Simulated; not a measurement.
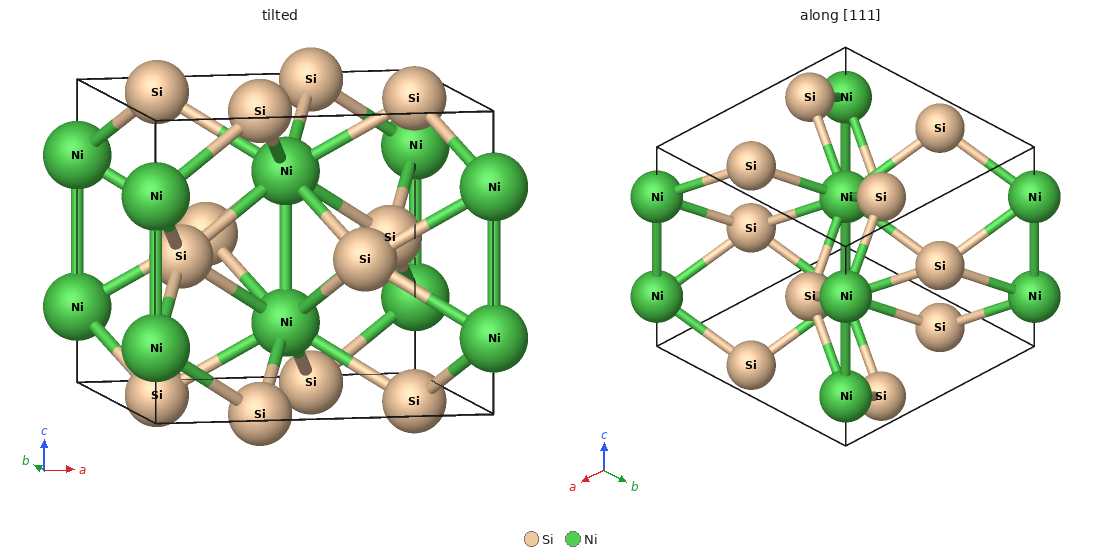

We look at a ball-and-stick model of the crystal slightly off an axis and along [111]. The outline marks the conventional unit cell. Cell: a = 5.498 Å, b = 5.498 Å, c = 4.834 Å, α = 90.00°, β = 90.00°, γ = 90.00°.

- The structure is one of Si$_{2}$Ni.
- The atoms follow space group I4/mcm (No. 140); the Bravais lattice is body-centred tetragonal.
- The cell has 12 atoms, namely 8 Si, 4 Ni.
- Si is linked to four Ni and one Si (about 2.4 Å to Ni, 2.4 Å to Si). Around each Ni lie eight Si and two Ni (about 2.4 Å to Si, 2.4 Å to Ni).
- The bonds build a three-dimensional framework.

The cell started as a structure as deposited in the Crystallography Open Database, with elements exchanged, so it need not be a known form of the compound. What is shown is the relaxed result from DFT PBEsol, scalar-relativistic, plane waves, PAW.

Time and hardware: the PBEsol cell relaxation behind this (6 atoms in its input) needed 48 s on one thread of Arm Neoverse V2, with a peak memory of 0.47 GiB. The host was shared, and the program was a development build.
